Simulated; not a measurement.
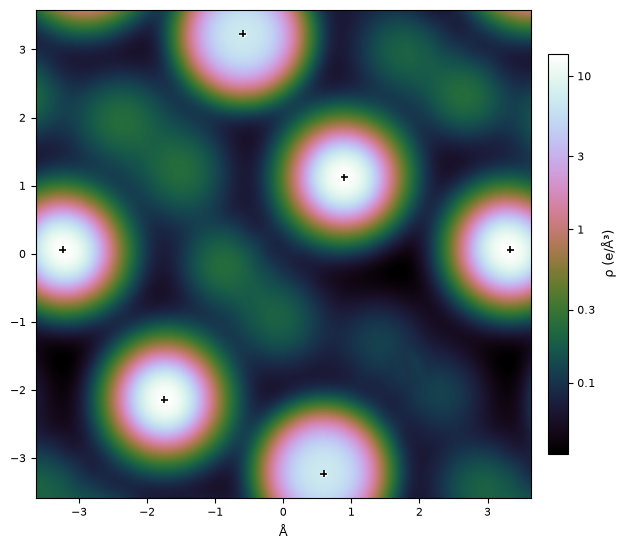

The valence charge density (pseudo) on a plane through atoms (crosses mark nuclei in the plane).

Method: DFT r2SCAN, scalar-relativistic, plane waves, PAW.

Candidates:
A. CaF₃, a = 4.86 Å, b = 4.86 Å, c = 4.43 Å, α = 90.00°, β = 90.00°, γ = 120.00°. Space group P6₃/mmc; a cell that goes back to a database of computed crystals (as listed there, or changed since), not necessarily the ambient phase; spin-polarised.
B. Au, a = 3.28 Å, b = 3.28 Å, c = 3.28 Å, α = 90.00°, β = 90.00°, γ = 90.00°. Space group Im-3m; computed without spin polarisation.
C. Cd, a = 3.54 Å, b = 3.54 Å, c = 3.54 Å, α = 90.00°, β = 90.00°, γ = 90.00°. Space group Im-3m.

**Which candidate gave the map?**

Candidate A: CaF₃ on the (111) plane of the conventional cell, which holds Ca and F. Ca–F (2.58 Å): the density is about 0.12 e/Å³ at the midpoint.

Wall time of the runs: r2SCAN cell relaxation (2 runs), 13 to 21 s each on one thread; r2SCAN single point (8 atoms), 89 s on 2 threads. They ran on Arm Neoverse V2. The times give a sense of scale, and aren't a controlled comparison. The hosts were shared with other jobs. The program was a development build.
